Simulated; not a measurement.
```yaml
crystal:
  lattice:
    - [3.88330, 0.00000, 0.00000]
    - [0.00000, 3.88330, 0.00000]
    - [0.00000, 0.00000, 8.29688]
  atoms:
    - { symbol: Ti, position: [0.00000, 0.00000, 0.50000] }
    - { symbol: Ti, position: [0.50000, 0.50000, 0.00000] }
    - { symbol: Ti, position: [0.50000, 0.50000, 0.50000] }
    - { symbol: Al, position: [0.00000, 0.50000, 0.25235] }
    - { symbol: Al, position: [0.00000, 0.50000, 0.74765] }
    - { symbol: Al, position: [0.50000, 0.00000, 0.25235] }
    - { symbol: Al, position: [0.50000, 0.00000, 0.74765] }
    - { symbol: Al, position: [0.00000, 0.00000, 0.00000] }
```

Space group P4/mmm; a cell that goes back to a database of computed crystals (as listed there, or changed since), not necessarily the ambient phase; computed without spin polarisation.

All numbers below come from DFT PBEsol, scalar-relativistic, plane waves, PAW.

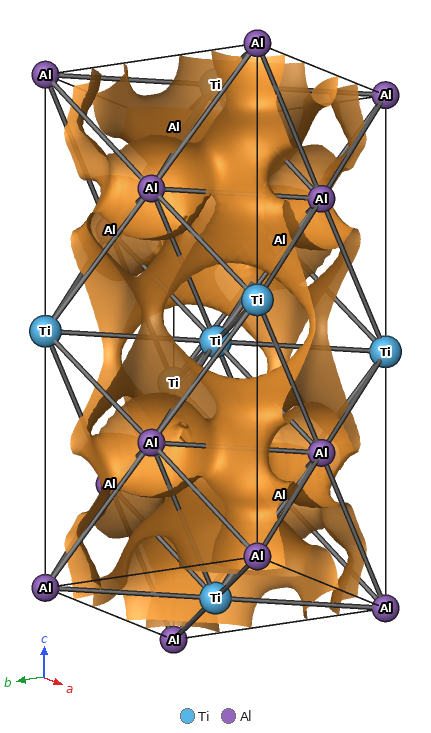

Ti3Al5. Isosurface of the electron localisation function at 0.55 (orange), seen at an oblique angle. Only the valence region is drawn (cores and ρ < 0.01 e/Å³ removed). Sticks mark near contacts.

In a PAW calculation such maps are meaningful between the atoms, not at the nuclei.

Identify the bonds, lone pairs and shells in this picture.

Answer. The surface consists of one network that runs through the whole crystal, counted in one cell of 8 atoms. Any copies at cell faces, edges or corners count once.

Values along some short contacts:
Ti–Ti (2.75 Å): the ELF is about 0.30 at the midpoint (no localised pair shows between them). Ti–Al (2.75 Å): the ELF is about 0.35 at the midpoint.

How much charge does the calculation move between the atoms?

Answer. Electrons move from Ti towards Al. Bader charges: Ti +0.60 to +0.72 and Al −0.42 to −0.25 e.

The PBEsol single point behind this (8 atoms in its input) took 37 s on 2 threads of Intel Xeon 6975P-C (Granite Rapids), with a peak memory of 0.78 GiB. Command: `dft run input.yaml --threads 2 --pin off --max-ram 5120MiB --backend cpu --events-out ev --progress --plain --runs-dir out`. The host was shared, and the program was a development build.
